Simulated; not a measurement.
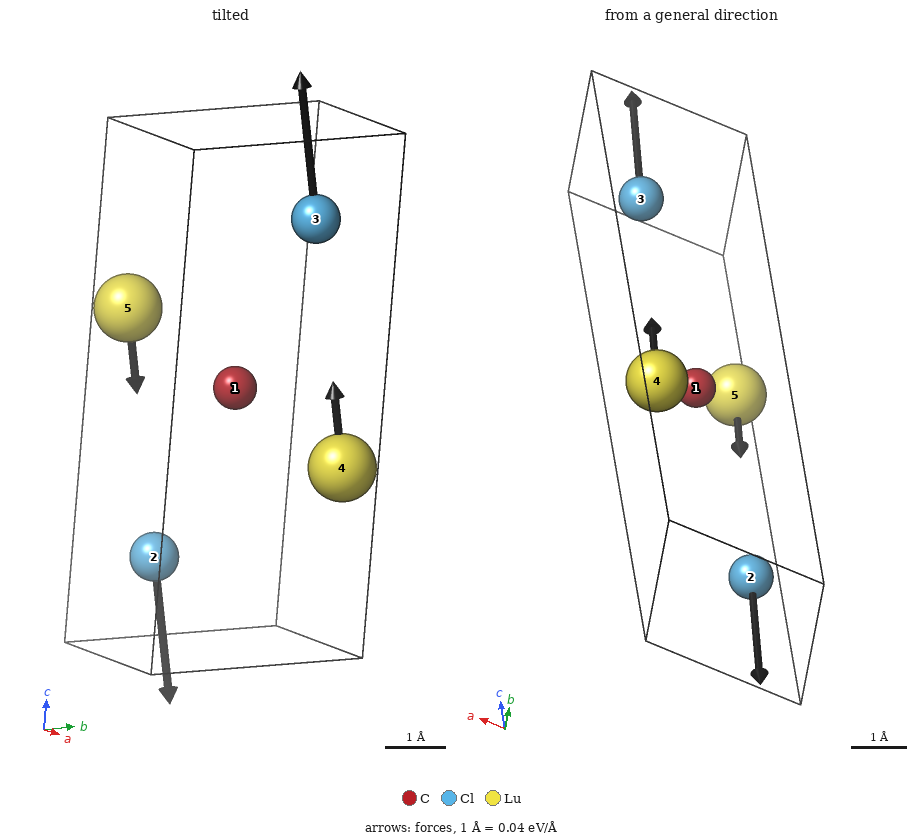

Crystal structure, spheres-only style, seen slightly off an axis and from a general direction. The cell (the run's own, in a reduced setting) is outlined; an atom on or near a face, edge or corner is repeated at each equivalent position. The arrows are the computed forces on the atoms.

System: Lu₂CCl₂. Method used: DFT PBE, spin-orbit coupling, plane waves, PAW. It ran with a basis cut at 420 eV, k-points about 0.25 Å⁻¹ apart, Gaussian smearing of 0.05 eV, no moments seeded, so the run stays non-magnetic, spinor wavefunctions.

> Do the forces show a relaxed structure?

No. The atoms still feel forces of up to about 0.087 eV/Å, above a usual threshold of 0.01 to 0.03 eV/Å.

> Which atom has the biggest force on it?

Cl2 and Cl3, about 0.087 eV/Å.

The model was built from a structure listed in the Materials Project. Earlier steps of the study may have refined or changed the cell and positions. It was run through an electronic-structure code as a DFT input.

Cost: a run of the PBE single point with spin-orbit coupling behind this (5 atoms in its input) took 50 s (wall time) on 8 threads of Intel Xeon 6975P-C (Granite Rapids), with a peak memory of 2.6 GiB. The host was shared, so the time is rough. The program was a development build.
